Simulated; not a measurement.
Run report: Ti₃Si, geometry relaxation (part 2 of 2)

The same run, continued: Ti₃Si (Fm-3m, 4 atoms in the cell); DFT PBEsol, scalar-relativistic, plane waves, PAW, PAW set soft_1, spin-polarised; cutoff 520 eV, 12×12×12 k-mesh, Gaussian smearing of 0.1 eV, collinear spins. The structure derives from a Materials Project entry.

Geometry of the input (Å; fractional positions):
```
0.0000  3.1444  3.1444
3.1444  0.0000  3.1444
3.1444  3.1444  0.0000
Ti 0.7500  0.7500  0.7500
Ti 0.2500  0.2500  0.2500
Ti 0.0000  0.0000  0.0000
Si 0.5000  0.5000  0.5000
```

**Output, continued**
```
SCF iter   1: F=—  HF=-8044.698473 eV  |F-HF|=—  |Δ(HF+E_count)|=         —  Δρ=1.27e-5 (↑1.27e-5 ↓1.17e-5)  dr2=4.10e-8  dr2_m=2.21e-9  M=1.402 μB ∫|m|=1.451 μB  β_m=0.65  ethr=4.45e-8  ⟨swp⟩=3.2  Hψ=23391  notcnv=0
preconditioner: auto → none  [metal: Δε(μ)=0.012 eV  Ē_g=3.962 eV  σ=0.100 eV  W_gap=0.07  n_scr=8 (ndim 8)  ℏωp=19.2 eV  f_vac=0.000  D(μ)=3.90/eV (n_scr^D=50)]
SCF iter   2: F=—  HF=-8044.698476 eV  |F-HF|=—  |Δ(HF+E_count)|=   3.16e-6  Δρ=4.85e-6 (↑4.85e-6 ↓4.18e-6)  dr2=1.24e-8  dr2_m=3.56e-10  M=1.402 μB ∫|m|=1.451 μB  β_m=0.48  ethr=1.03e-10  ⟨swp⟩=2.0  Hψ=6046  notcnv=0
SCF iter   3: F=—  HF=-8044.698476 eV  |F-HF|=—  |Δ(HF+E_count)|=   2.97e-8  Δρ=2.96e-6 (↑2.96e-6 ↓2.54e-6)  dr2=2.38e-9  dr2_m=3.90e-10  M=1.402 μB ∫|m|=1.451 μB  β_m=0.49  ethr=3.11e-11  ⟨swp⟩=3.0  Hψ=6700  notcnv=0
SCF iter   4: F=—  HF=-8044.698476 eV  |F-HF|=—  |Δ(HF+E_count)|=   6.62e-9  Δρ=4.73e-7 (↑2.76e-7 ↓4.73e-7)  dr2=8.12e-11  dr2_m=4.41e-11  M=1.402 μB ∫|m|=1.451 μB  β_m=0.54  ethr=5.95e-12  ⟨swp⟩=2.1  Hψ=4964  notcnv=0
SCF iter   5: F=—  HF=-8044.698476 eV  |F-HF|=—  |Δ(HF+E_count)|=  2.92e-10  Δρ=4.92e-7 (↑4.92e-7 ↓3.64e-7)  dr2=9.81e-11  dr2_m=8.28e-11  M=1.402 μB ∫|m|=1.451 μB  β_m=0.54  ethr=1.00e-12  ⟨swp⟩=2.0  Hψ=4595  notcnv=0
SCF iter   6: F=—  HF=-8044.698476 eV  |F-HF|=—  |Δ(HF+E_count)|=  5.06e-10  Δρ=9.81e-8 (↑9.81e-8 ↓7.64e-8)  dr2=4.88e-12  dr2_m=3.02e-12  M=1.402 μB ∫|m|=1.451 μB  β_m=0.75  ethr=1.00e-12  ⟨swp⟩=2.0  Hψ=4683  notcnv=0
SCF iter   7: F=-8044.698476 eV  HF=-8044.698476 eV  |F-HF|=3.64e-12  |Δ(HF+E_count)|=  3.64e-11  Δρ=3.38e-8 (↑3.38e-8 ↓2.62e-8)  dr2=8.48e-13  dr2_m=2.10e-13  M=1.402 μB ∫|m|=1.451 μB  ethr=1.00e-12  ⟨swp⟩=3.2  Hψ=12091  notcnv=0
SCF 5 converged in 7 iterations: F = -8044.698476 eV  dr2 = 8.48e-13
relax step   5: F+E_penalty+E_count = -8044.69847616 eV  Δ(F+E_penalty+E_count) = +2.941e-4 eV  max|allowed force component| = 5.551e-17 eV/Å  Δτ_max = 0.0000 Å  P = -0.003 GPa  Ω = 60.022 Å³  stress off target by 2.92e-3 GPa  SCF on the basis re-selected at this cell (its energy is not comparable with the rows above)  (7 SCF iters)
```

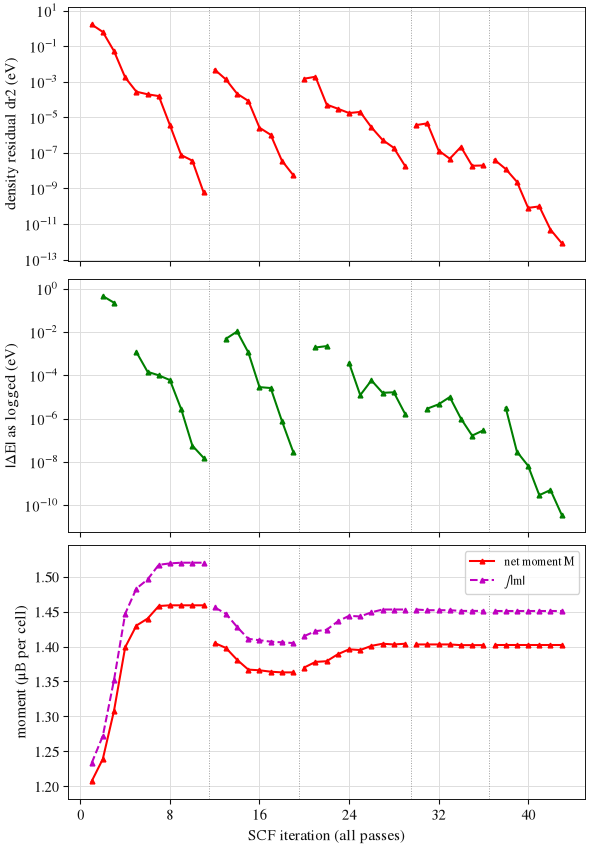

**Figure 1.** Convergence of the self-consistent field: density residual dr2, size of the energy change and magnetic moment against the SCF iteration. The dotted lines part the SCF passes of the relaxation: geometry steps, rejected trials and re-solves on a re-selected basis. The 5 passes take 7 to 11 iterations each, 43 in all. The net moment goes from 1.2 to 1.4 μB per cell.

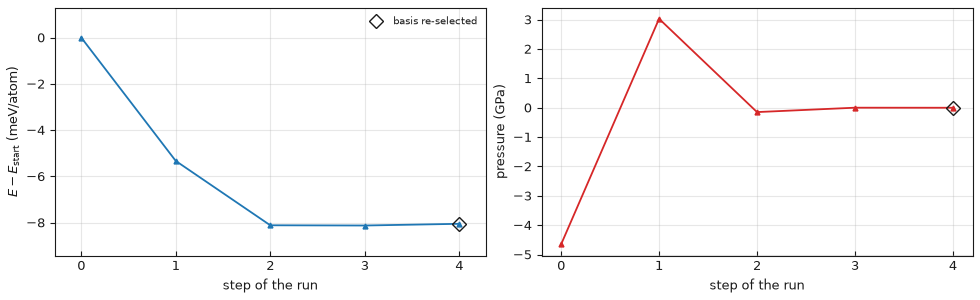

**Figure 2.** Progress of the relaxation, step by step (the first geometry is step 0 here and step 1 in the log).

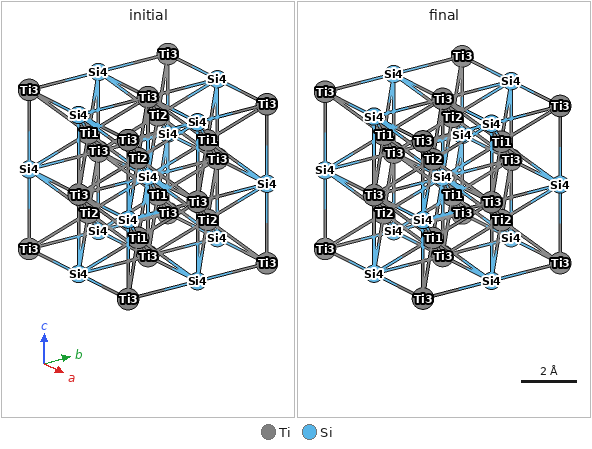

**Figure 3.** Before (left) and after (right) the relaxation, at one scale (ball-and-stick view of the cell 4 times as large as that of the calculation, set on its symmetry axes, seen at an oblique angle). The energy falls by 8.1 meV per atom in 3 geometry steps. All forces vanish by symmetry, so only the cell relaxes. The pressure goes from −4.65 to 0.00 GPa. No atom moves by more than 0.005 Å relative to the cell. Cell: a = b = c 6.289 → 6.215 Å (−1.2 %). Volume −3.5 %. Among the contacts that change: Ti3–Si4 3.144 → 3.108 Å, Ti1–Ti3 2.723 → 2.691 Å, Ti1–Si4 2.723 → 2.691 Å. The space group stays Fm-3m (No. 225). A last SCF at the same geometry on a re-selected plane-wave basis shifts the energy by +0.1 meV per atom. (Atoms are counted from 1 in the order of the input.)

```
basis re-selected at this cell: Δ(F+E_penalty+E_count) = +2.941e-4 eV, ΔP = -0.002 GPa vs the last step (what re-selecting the basis moved, of the pressure what is left beyond the Pulay correction that the steps carried, after the strain that the cell walked since its last selection, with what the two solves' SCF thresholds leave and, on support functions, any second-order correction that the steps lacked; it is no measure of the basis error at this ecutwfc). This SCF's stress stands 2.92e-3 GPa from its target on what of the cell is left free (relax.cell.stress_tol is 5.00e-2 GPa) and its largest allowed force component is 5.55e-17 eV/Å (relax.f_tol is 5.00e-3 eV/Å): within both
SCF converged after 7 iterations
Magnetization: 1.4019 μB (20.7010 up, 19.2990 down)
Absolute magnetization: 1.4546 μB (∫|ρ↑−ρ↓|, with the PAW one-centre terms)
Spin contamination: 0.0324 ħ² per cell (⟨S²⟩ above its minimum at these occupations)
Per-site moments (μB) at R_I (Å): [(0.17598116439220468, 1.1101500472316668), (0.1759811643922047, 1.1101500472316668), (0.7221011799807107, 1.1101500472316668), (-0.01892344996470713, 1.1101500472316668)]
Free energy (F): -8044.698476 eV
Harris-Foulkes:  -8044.698476 eV  (|F-HF|=3.64e-12)
Internal energy: -8044.678986 eV  (E = F + TS)
E sigma→0 (E₀):  -8044.688731 eV
Entropy (-TS):   -0.019490 eV (-4.873 meV/atom)
Fermi energy:    14.058622 eV
--- Per-component energies (eV) ---
  E_band       = -402.614748
  E_kinetic    = 893.053404
  E_local      = -2736.028873  (includes V_loc(G=0)·N_el)
  E_nonlocal   = 211.068573
  E_hartree    = 1121.075076
  E_xc         = -404.857312
  E_vxc        = -487.103215  (∫ρ·V_xc dr)
  E_paw        = -3551.829657  (= ΣΔE_a)
  E_vpaw       = -525.754756  (= ΣTr[D̂ρ^β])
  E_aug_tail   = -0.000070  (compensation charges beyond the density's cutoff)
  E_ewald      = -3577.609841
  E_core_change = 0.449714  (= ΣΔE_core)
  E_smearing   = -0.019490  (= −TS)
  E_closure    = 0.000000  (closes the sum)
  Σ components = -8044.698476   (vs F -8044.698476, Δ=0.00e0)
--- Forces (eV/Å), atoms counted from 1 ---
  atom   1  Ti     0.00000000     0.00000000    -0.00000000
  atom   2  Ti    -0.00000000    -0.00000000    -0.00000000
  atom   3  Ti    -0.00000000     0.00000000    -0.00000000
  atom   4  Si    -0.00000000     0.00000000    -0.00000000
  max |Σ_I F_I| component: 5.55e-17 eV/Å
--- Stress (GPa, compression-positive) ---
       -0.002919       0.000000       0.000000
        0.000000      -0.002919       0.000000
        0.000000       0.000000      -0.002919
  P = ⅓ Tr σ = -0.0029 GPa (-0.029 kbar)
--- Band table (eV; the first three rows and the last of 144) ---
  k-point 0 ↑: bands = ["-42.3023", "-42.1530", "-41.9805", "-18.7844", "-18.7844", "-18.7844", "-18.6909", "-18.6909", "-18.6909", "-18.2666", "-18.2666", "-18.2666", "4.4429", "11.1198", "11.1198", "11.1198", "11.7819", "11.7819", "13.6653", "13.6653", "13.6653", "16.2607", "16.2916", "16.2916", "16.2916"]
  k-point 1 ↑: bands = ["-42.2983", "-42.1540", "-41.9835", "-18.8088", "-18.7971", "-18.7971", "-18.6798", "-18.6798", "-18.6583", "-18.2761", "-18.2651", "-18.2651", "4.5190", "10.9789", "11.0626", "11.0626", "11.9219", "11.9219", "13.6045", "13.6463", "13.6463", "16.0874", "16.1787", "16.1787", "16.4747"]
  k-point 2 ↑: bands = ["-42.2869", "-42.1570", "-41.9922", "-18.8408", "-18.8232", "-18.8232", "-18.6583", "-18.6583", "-18.6061", "-18.2997", "-18.2606", "-18.2606", "4.7381", "10.6201", "10.9774", "10.9774", "12.2418", "12.2418", "13.4114", "13.6001", "13.6001", "15.7447", "15.9014", "15.9014", "17.0096"]
  k-point 71 ↓: bands = ["-42.0346", "-42.0346", "-41.4325", "-18.7430", "-18.5734", "-18.5636", "-18.5636", "-18.3440", "-18.3434", "-17.7751", "-17.7751", "-17.7115", "6.2475", "10.2153", "10.2153", "11.3498", "12.4381", "13.5527", "13.5527", "14.2873", "14.6939", "14.6939", "14.9416", "15.7377", "16.5756"]
--- Relaxed structure (4 steps of the walk, 4 accepted, 1 SCFs on fresh bases) ---
  F+E_penalty+E_count = -8044.69847616 eV   max|allowed force component| = 5.551e-17 eV/Å   (the final SCF, on the basis selected at the relaxed cell)
  cell:  # Å, volume = 60.0221 Å³
    - [-3.6622986451094082e-34, 3.1076141993215933, 3.1076141993215933]
    - [3.1076141993215933, -1.4171503501833827e-34, 3.1076141993215933]
    - [3.1076141993215933, 3.1076141993215933, 1.5445346474714757e-34]
  atoms:
    - { symbol: Ti, position: [0.75, 0.75, 0.75] }
    - { symbol: Ti, position: [0.25, 0.25, 0.25] }
    - { symbol: Ti, position: [3.279846102417857e-35, -3.6467103473083645e-35, -4.3924018015966804e-35] }
    - { symbol: Si, position: [0.5, 0.5, 0.5] }
--- Löwdin populations: 4 sites ---
  site symbol       q [e]    m [muB]
     0     Ti     11.5986     0.2020
     1     Ti     11.5986     0.2020
     2     Ti     11.8340     0.9462
     3     Si      4.6065    -0.0149
  spilling = 0.009056 (of n_electrons = 40.000000)
```

**Trajectory as extended XYZ (Å, eV, eV/Å), 5 frames, from step=1 to step=5**
```
4
Lattice="0.0000 3.1444 3.1444 3.1444 0.0000 3.1444 3.1444 3.1444 0.0000" Properties=species:S:1:pos:R:3:forces:R:3 step=1 energy=-8044.66626 pressure_GPa=-4.65
Ti    4.7165    4.7165    4.7165    0.0000   0.0000   0.0000
Ti    1.5722    1.5722    1.5722    0.0000   0.0000   0.0000
Ti    0.0000    0.0000    0.0000    0.0000   0.0000   0.0000
Si    3.1444    3.1444    3.1444    0.0000   0.0000   0.0000
4
Lattice="0.0000 3.0864 3.0864 3.0864 0.0000 3.0864 3.0864 3.0864 0.0000" Properties=species:S:1:pos:R:3:forces:R:3 step=2 energy=-8044.68760 pressure_GPa=3.03
Ti    4.6296    4.6296    4.6296    0.0000   0.0000   0.0000
Ti    1.5432    1.5432    1.5432    0.0000   0.0000   0.0000
Ti    0.0000    0.0000    0.0000    0.0000   0.0000   0.0000
Si    3.0864    3.0864    3.0864    0.0000   0.0000   0.0000
4
Lattice="0.0000 3.1087 3.1087 3.1087 0.0000 3.1087 3.1087 3.1087 0.0000" Properties=species:S:1:pos:R:3:forces:R:3 step=3 energy=-8044.69873 pressure_GPa=-0.15
Ti    4.6631    4.6631    4.6631    0.0000   0.0000   0.0000
Ti    1.5544    1.5544    1.5544    0.0000   0.0000   0.0000
Ti    0.0000    0.0000    0.0000    0.0000   0.0000   0.0000
Si    3.1087    3.1087    3.1087    0.0000   0.0000   0.0000
4
Lattice="0.0000 3.1076 3.1076 3.1076 0.0000 3.1076 3.1076 3.1076 0.0000" Properties=species:S:1:pos:R:3:forces:R:3 step=4 energy=-8044.69877 pressure_GPa=-0.00
Ti    4.6614    4.6614    4.6614    0.0000   0.0000   0.0000
Ti    1.5538    1.5538    1.5538    0.0000   0.0000   0.0000
Ti    0.0000    0.0000    0.0000    0.0000   0.0000   0.0000
Si    3.1076    3.1076    3.1076    0.0000   0.0000   0.0000
4
Lattice="0.0000 3.1076 3.1076 3.1076 0.0000 3.1076 3.1076 3.1076 0.0000" Properties=species:S:1:pos:R:3:forces:R:3 step=5 energy=-8044.69848 pressure_GPa=-0.00
Ti    4.6614    4.6614    4.6614    0.0000   0.0000   0.0000
Ti    1.5538    1.5538    1.5538    0.0000   0.0000   0.0000
Ti    0.0000    0.0000    0.0000    0.0000   0.0000   0.0000
Si    3.1076    3.1076    3.1076    0.0000   0.0000   0.0000
```

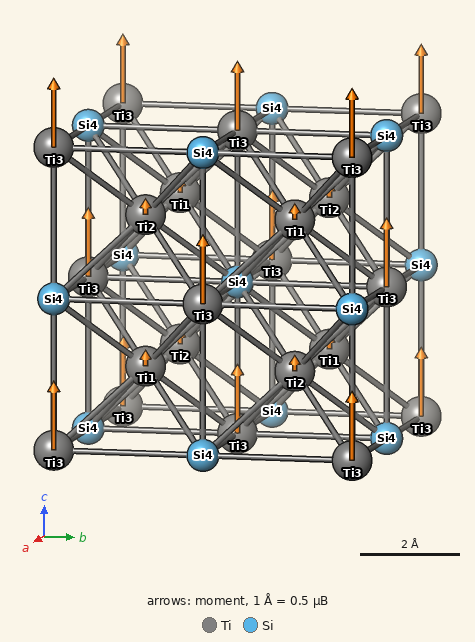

**Figure 4.** Magnetic moments of the sites as orange arrows (ball-and-stick view of the cell 4 times as large as that of the calculation, set on its symmetry axes, seen slightly off an axis; atoms are numbered from 1 in the order of the input); small moments hardly show. The run is collinear, so the axis drawn is arbitrary. Site moments: Ti3 (0.72 μB); Ti1, Ti2 (0.18 μB). They are counted near the atoms and needn't add up to the moment of the cell.

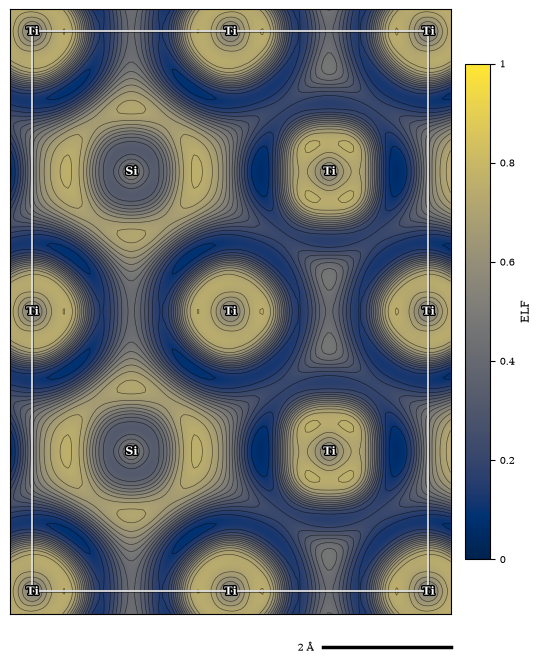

**Figure 5.** ELF on the (101) plane of the conventional cell. The section cuts through Ti and Si sites. Ti–Ti (2.69 Å): the ELF is about 0.20 at the midpoint; no localised pair between them. Ti–Si (2.69 Å): the ELF is about 0.30 at the midpoint. Ti–Si (3.11 Å): the ELF is about 0.50 at the midpoint. The strong features right at Ti lie inside the PAW spheres (semicore, d or f shells) and say nothing about bonding. In a PAW calculation such maps are meaningful between the atoms, not at the nuclei.

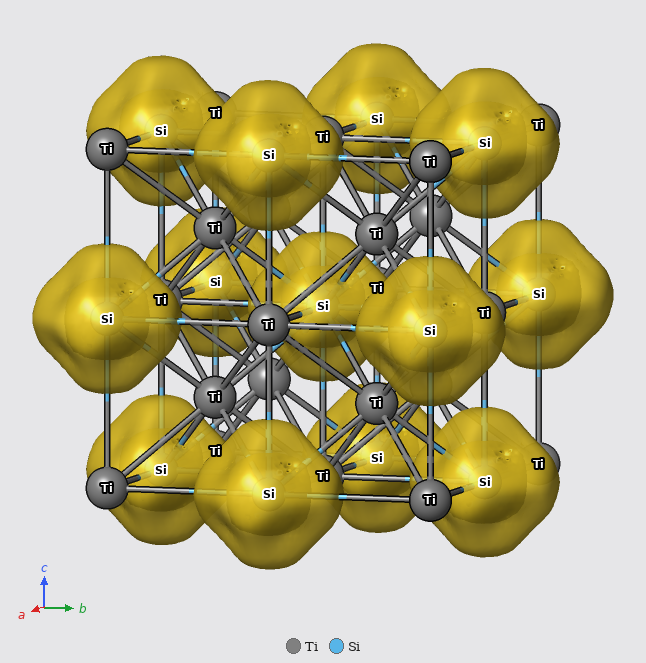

**Figure 6.** Isosurface of the ELF at 0.65 (yellow), seen slightly off an axis. Core shells and regions of very low density are left out. Sticks mark near contacts. The outline is the cell set on symmetry axes. Values along some short contacts: Ti–Ti (2.69 Å): the ELF is about 0.20 at the midpoint (no localised pair between them). Ti–Si (2.69 Å): the ELF is about 0.30 at the midpoint.

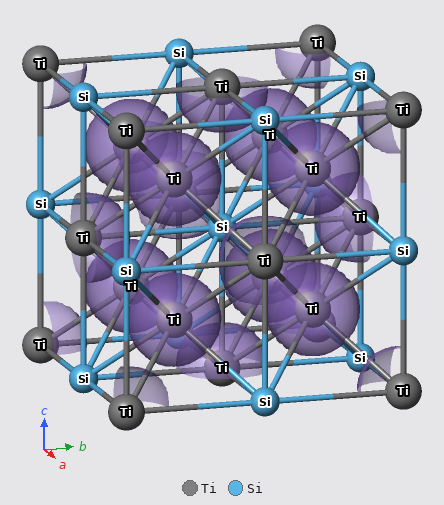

**Figure 7.** Isosurface of the valence pseudo-density at 0.4 e/Å³ (purple), seen slightly off an axis. Sticks mark near contacts. The outline is the cell set on symmetry axes. At this value the density breaks into separate islands; it holds about 70 % of the electrons treated as valence (semicore included). It is pinched off along the Ti–Ti (2.69 Å), Ti–Si (2.69 Å) and Ti–Si (3.11 Å) contacts. On the grid the lowest density along these lines, outside the cores, is 0.24 e/Å³ (Ti–Ti, 2.69 Å), 0.25 e/Å³ (Ti–Si, 2.69 Å) and 0.19 e/Å³ (Ti–Si, 3.11 Å).

Timing: a run of the PBEsol cell relaxation behind this (4 atoms in its input) took 63 s of wall time on 4 threads of Arm Neoverse N1, with a peak memory of 0.59 GiB. Command: `dft run input.yaml --threads 4 --pin off --max-ram 8192MiB --backend cpu --events-out ev --progress --plain --runs-dir out`. The host was shared, so the time is rough. The program was a development build.
